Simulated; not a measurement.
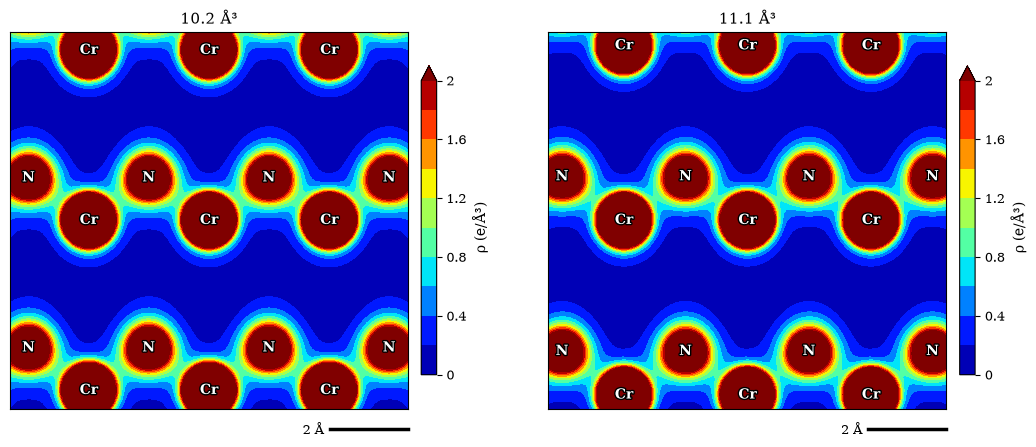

CrN. The valence charge density (pseudo) of cells scaled evenly to different volumes (given per atom above each panel), on the (011̄) plane of each (indices in the axes of the cell below), at one length scale and on one colour scale.

A structure from a database of computed crystals, not necessarily the ambient phase; spin-polarised.

Method: Kohn-Sham DFT of a periodic cell, PBEsol, built-in PAW.

The density is the valence pseudo-density of a PAW calculation; it isn't the true density close to the nuclei.

The largest cell:

```
CELL_PARAMETERS angstrom
0.00000 2.22881 2.22881
2.22881 0.00000 2.22881
2.22881 2.22881 0.00000
ATOMIC_POSITIONS crystal
Cr 0.75000 0.75000 0.75000
N 0.00000 0.00000 0.00000
```

| volume (Å³/atom) | Cr–N contact in the plane (Å) | ρ at its midpoint (e/Å³) | pressure (GPa) | largest moment (μB) | 
| --- | --- | --- | --- | --- |
| 10.22 | 1.879 | 0.903 | −1.6 | 1.44 | 
| 10.65 | 1.905 | ? | ? | ? | 
| 11.07 | 1.930 | 0.809 | −16.4 | 1.65 | 

### What values belong in the row with question marks?

Over the known rows ln ρ falls by 2.16 per Å of Cr–N distance (the line through the two), which gives 0.854 e/Å³ at 1.905 Å; the calculation gives 0.854 e/Å³. For the pressure, a straight line in volume between the neighbouring rows gives −9.1 GPa; the calculation gives −9.6, lower because pressure rises ever faster on compression. For the largest moment, a straight line in volume between the neighbouring rows gives 1.55 μB; the calculation gives 1.57.

Time and hardware: 3 timed runs behind this (PBEsol single point; inputs of 2 atoms) took 3.8 to 4 s of wall time each, on one thread of Intel Xeon at 2.3 GHz. Launch command: `dft run input.yaml --threads 1 --pin off --max-ram 3584MiB --backend cpu --events-out ev --progress --plain --runs-dir out`. The hosts were shared, and the program was a development build.
